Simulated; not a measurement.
# Tl5Te3: a trial structure relaxed, part 2 of 2

Aim: relax Tl5Te3 from this start, structure reported for this formula (I4/mcm, No. 140), and see where it ends.

DFT PBE, scalar-relativistic, plane waves, PAW. The steps go on from the part before.

### 4 Second relaxation

File input.yaml:

```yaml
crystal:
  lattice:
    - [-4.5196958099, 4.5196958099, 6.5983284529]
    - [4.5196958099, -4.5196958099, 6.5983284529]
    - [4.5196958099, 4.5196958099, -6.5983284529]
  atoms:
    - { symbol: Tl, position: [0.8044167048, 0.3044167048, 0.7980094257] }
    - { symbol: Tl, position: [0.3044167048, 0.5064072791, 0.5] }
    - { symbol: Tl, position: [0.5064072791, 0.0064072791, 0.2019905743] }
    - { symbol: Tl, position: [0.0064072791, 0.8044167048, 0.5] }
    - { symbol: Tl, position: [0.6955832952, 0.4935927209, 0.5] }
    - { symbol: Tl, position: [0.1955832952, 0.6955832952, 0.2019905743] }
    - { symbol: Tl, position: [0.9935927209, 0.1955832952, 0.5] }
    - { symbol: Tl, position: [0.4935927209, 0.9935927209, 0.7980094257] }
    - { symbol: Tl, position: [0.0, 0.0, 0.0] }
    - { symbol: Tl, position: [0.5, 0.5, 0.0] }
    - { symbol: Te, position: [0.8424654945, 0.3424654945, 0.1849309889] }
    - { symbol: Te, position: [0.3424654945, 0.1575345055, 0.5] }
    - { symbol: Te, position: [0.1575345055, 0.6575345055, 0.8150690111] }
    - { symbol: Te, position: [0.6575345055, 0.8424654945, 0.5] }
    - { symbol: Te, position: [0.25, 0.25, 0.0] }
    - { symbol: Te, position: [0.75, 0.75, 0.0] }
basis:
  ecutwfc: 420
kpoints:
  mp_grid: { grid: [6, 6, 6] }
hamiltonian:
  xc: pbe
scf:
  occupations: { method: gaussian, width: 0.1 }
output:
  forces: true
  stress: true
  eigenvalues: true
  write_density: true
  write_potential: true
  elf: true
  volumetric_format: npy
relax:
  adjacent_minimum: "off"
  f_tol: 0.01
  max_steps: 80
  cell: { stress_tol: 0.05 }
```

On the command line:

```bash
> dft run input.yaml --threads 1 --pin off --max-ram 2560MiB --backend cpu --events-out ev --progress --plain --runs-dir out
```

What it wrote, shortened:

```text
Warning: RAYON_NUM_THREADS=1 ignored (pool sized by the plan → 1); use --threads N
[...]
Pseudopotentials: kind: paw
Pseudopotential: Tl, paw, valence charge 13, recommended cutoff 420 eV (normal), Tl.paw
Pseudopotential: Te, paw, valence charge 16, recommended cutoff 420 eV (normal), Te.paw
Functional definition: PBE
[...]
Crystal: 16 atoms, lattice volume = 539.153 Å³
Basis set: ecut = 420 eV, 10571 PW (Γ), exchange–correlation on 128×128×128 points (8 copies of the dense FFT grid, shifted against one another)
Bands: 136, of which v1, the nominal top of the filled ones, is band 113 counted from 1 (112 counted from 0)
Symmetry: 16 space group operations
Space group: I4/mcm (ITA 140), of the structure as read, at distance tolerance 8.1e-5 Å
k-points: 30 of 216
[...]
    - { symbol: Tl, position: [0.3044167048, 0.5064072791, 0.5] }
    - { symbol: Tl, position: [0.5064072791, 0.0064072790999999685, 0.20199057429999998] }
    - { symbol: Tl, position: [0.006407279099999996, 0.8044167048, 0.5] }
    - { symbol: Tl, position: [0.6955832952000001, 0.49359272090000006, 0.5] }
    - { symbol: Tl, position: [0.19558329519999998, 0.6955832952000001, 0.20199057429999998] }
    - { symbol: Tl, position: [0.9935927209000001, 0.19558329519999998, 0.5] }
    - { symbol: Tl, position: [0.49359272089999995, 0.9935927209, 0.7980094257000001] }
    - { symbol: Tl, position: [0.0, 0.0, 0.0] }
    - { symbol: Tl, position: [0.5, 0.5, 0.0] }
    - { symbol: Te, position: [0.8424654944749999, 0.34246549447499985, 0.18493098895] }
    - { symbol: Te, position: [0.3424654944749999, 0.15753450552500003, 0.5] }
    - { symbol: Te, position: [0.15753450552500006, 0.6575345055250001, 0.8150690110500001] }
    - { symbol: Te, position: [0.6575345055249999, 0.8424654944749999, 0.5] }
    - { symbol: Te, position: [0.25, 0.25, 0.0] }
    - { symbol: Te, position: [0.75, 0.75, 0.0] }
```

Run time: 2.9 min. Hardware: 1 thread of Intel Xeon 6975P-C (Granite Rapids), shared host; peak memory 1.8 GiB.

The steps of the relaxation:

```
step  energy from step 1 (eV/cell)  largest force component (eV/Å)  pressure (GPa)  volume (Å³)
   1                        0.0000                          0.0009            0.00       539.15
   2                        0.0000                          0.0009            0.00       539.15
```

Step 1 is the start. Step 2 repeats the geometry before it on a plane-wave basis chosen anew for that cell, so its energy need not be comparable with the rows above.

Lengths and angles in the start's conventional setting:

|  | before | after | change |
| --- | --- | --- | --- |
| a (Å) | 9.039 | 9.039 | 0.0 % |
| b (Å) | 9.039 | 9.039 | 0.0 % |
| c (Å) | 13.197 | 13.197 | 0.0 % |
| volume (Å³/atom) | 33.70 | 33.70 | 0.0 % |
| shortest distance (Å) | 3.213 | 3.213 | 0.0 % |
| space group (0.01 Å) | I4/mcm | I4/mcm | same |

The run keeps the 16 symmetry operations of the start, so it could not have lowered the symmetry.

The maps below are laid out on this run's own conventional cell (a, b, c = 9.039, 9.039, 13.197 Å).

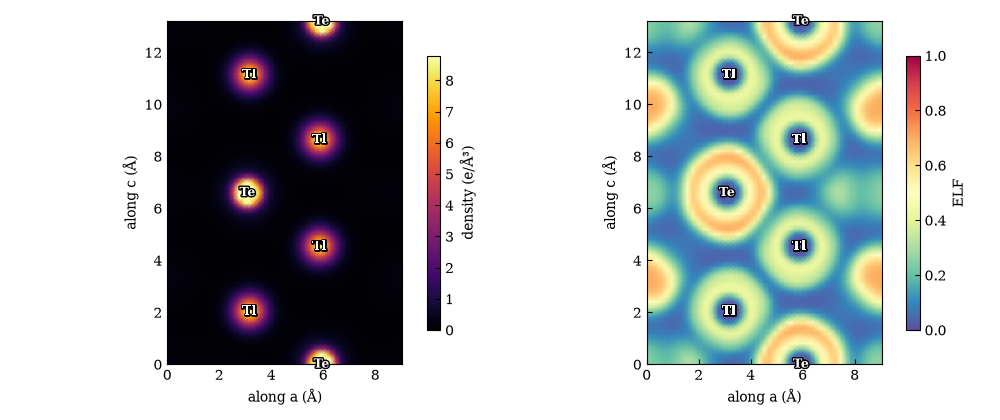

Density (left) and ELF (right) in a lattice plane of the grid's cell (edges 9.04 and 13.20 Å, at 0.149 of the third edge), which holds Tl and Te. Only atoms in the plane are labelled; the density scale stops at 8.80 e/Å³. Both are smooth fields of the valence electrons: close to the nuclei they are not physical.

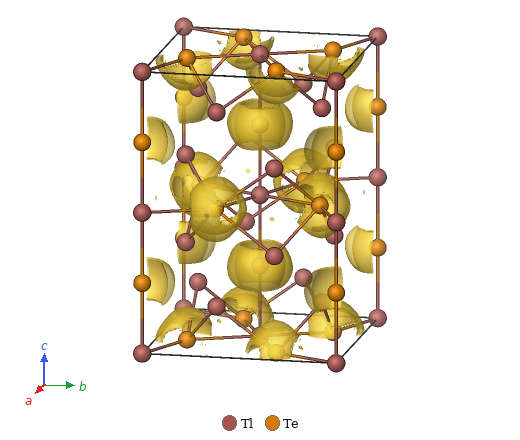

Surface of ELF = 0.65, drawn in one cell.

The highest ELF values outside the cores: 0.71 beside Te, off the lines to its neighbours, 1.4 Å from Te.

### 5 Changed: ecutwfc 22.0 Ry, scf.algorithm density_mixing

Changes to input.yaml since step 4:

```diff
@@ -16,3 +16,3 @@
     - { symbol: Tl, position: [0.5, 0.5, 0.0] }
-    - { symbol: Te, position: [0.8424654945, 0.3424654945, 0.1849309889] }
+    - { symbol: Te, position: [0.8424654945, 0.3424654945, 0.184930989] }
     - { symbol: Te, position: [0.3424654945, 0.1575345055, 0.5] }
@@ -23,3 +23,3 @@
 basis:
-  ecutwfc: 420
+  ecutwfc: "22.0 Ry"
 kpoints:
@@ -30,14 +30,6 @@
   occupations: { method: gaussian, width: 0.1 }
+  algorithm: density_mixing
 output:
   forces: true
+  eigenvalues: true
   stress: true
-  eigenvalues: true
-  write_density: true
-  write_potential: true
-  elf: true
-  volumetric_format: npy
-relax:
-  adjacent_minimum: "off"
-  f_tol: 0.01
-  max_steps: 80
-  cell: { stress_tol: 0.05 }
```

On the command line:

```bash
> dft run input.yaml --threads 1 --pin off --max-ram 2560MiB --backend cpu --events-out ev --progress --plain --runs-dir out
```

What it wrote, shortened:

```text
Warning: basis.ecutwfc = 299.325248705868 eV is below the records' recommended 420 eV, and the density's cutoff is lower with it unless basis.ecutrho_ratio is high enough to keep the records' density cutoff: compare with a run at a higher cutoff
Warning: RAYON_NUM_THREADS=1 ignored (pool sized by the plan → 1); use --threads N
[...]
Pseudopotentials: kind: paw
Pseudopotential: Tl, paw, valence charge 13, recommended cutoff 420 eV (normal), Tl.paw
Pseudopotential: Te, paw, valence charge 16, recommended cutoff 420 eV (normal), Te.paw
Functional definition: PBE
[...]
Crystal: 16 atoms, lattice volume = 539.153 Å³
Basis set: ecut = 299.325248705868 eV, 6311 PW (Γ), exchange–correlation on 108×108×108 points (8 copies of the dense FFT grid, shifted against one another)
Bands: 136, of which v1, the nominal top of the filled ones, is band 113 counted from 1 (112 counted from 0)
Symmetry: 16 space group operations
Space group: I4/mcm (ITA 140), of the structure as read, at distance tolerance 8.1e-5 Å
k-points: 30 of 216
[...]
SCF iter   8: F=-156324.749308 eV  HF=-156324.749308 eV  |F-HF|=9.60e-9  |Δ(HF+E_count)|=   6.40e-7  Δρ=3.17e-6  dr2=8.46e-8  ethr=4.42e-11  ⟨swp⟩=9.5  Hψ=21191  notcnv=0
[...]
SCF converged after 8 iterations
Free energy (F): -156324.749308 eV
[...]
E sigma→0 (E₀):  -156324.735412 eV
Entropy (-TS):   -0.027792 eV (-1.737 meV/atom)
Fermi energy:    7.865345 eV
[...]
--- Forces (eV/Å), atoms counted from 1 ---
  atom   1  Tl     0.00166978     0.00166978    -0.00037644
  atom   2  Tl    -0.00166978     0.00166978    -0.00037644
  atom   3  Tl    -0.00166978    -0.00166978    -0.00037644
  atom   4  Tl     0.00166978    -0.00166978    -0.00037644
  atom   5  Tl     0.00166978    -0.00166978     0.00037644
  atom   6  Tl    -0.00166978    -0.00166978     0.00037644
  atom   7  Tl    -0.00166978     0.00166978     0.00037644
  atom   8  Tl     0.00166978     0.00166978     0.00037644
[...]
--- Stress (GPa, compression-positive) ---
        0.023137       0.000000       0.000000
        0.000000       0.023137       0.000000
       -0.000000       0.000000       0.024535
  P = ⅓ Tr σ = 0.0236 GPa (0.236 kbar)
--- Band table (eV; the first three rows and the last of 30) ---
[...]
```

It took 39 s on 1 thread of Intel Xeon 6975P-C (Granite Rapids), shared host; peak memory 1.2 GiB.

| run | ending | energy change | pressure (GPa) | gap (eV) | force (eV/Å) | cycles | time |
| --- | --- | --- | --- | --- | --- | --- | --- |
| step 4 | converged | 0 | 0.0 | 0.00 | 0.00 | - | 2.9 min |
| variant | converged | +60.8 meV/atom | 0.0 | 0.00 | 0.01 | 8 | 39 s |

Changing the cutoff and solver moves the energy by +60.8 meV/atom. The lower cutoff gives the higher energy: the smaller basis describes the state less well. The log warns that the cutoff is under what these potentials recommend, so the shift is basis error. These settings are too coarse to quote as the system's properties.

### 6 Results

This closing draws on all 2 parts. Changes of volume or cell count from the first structure of part 1.

Formation energies count from the elements, computed with the same settings in runs not shown here.

```
                          quantity                                                                       value
               cell (conventional)  a = 9.039 Å, b = 9.039 Å, c = 13.197 Å, α = 90.00°, β = 90.00°, γ = 90.00°
                       space group                                                            I4/mcm (No. 140)
                            volume                                                               33.70 Å³/atom
                   gap on the mesh                                                                none (metal)
formation energy from the elements                                                              -0.278 eV/atom
```

In words: The space group stayed I4/mcm, and from the first guess the volume went from 31.37 to 33.70 Å³/atom. With -0.28 eV/atom it lies under the elements, which doesn't yet make it stable against other compounds of them. Spin-orbit coupling is left out for Te, Tl.
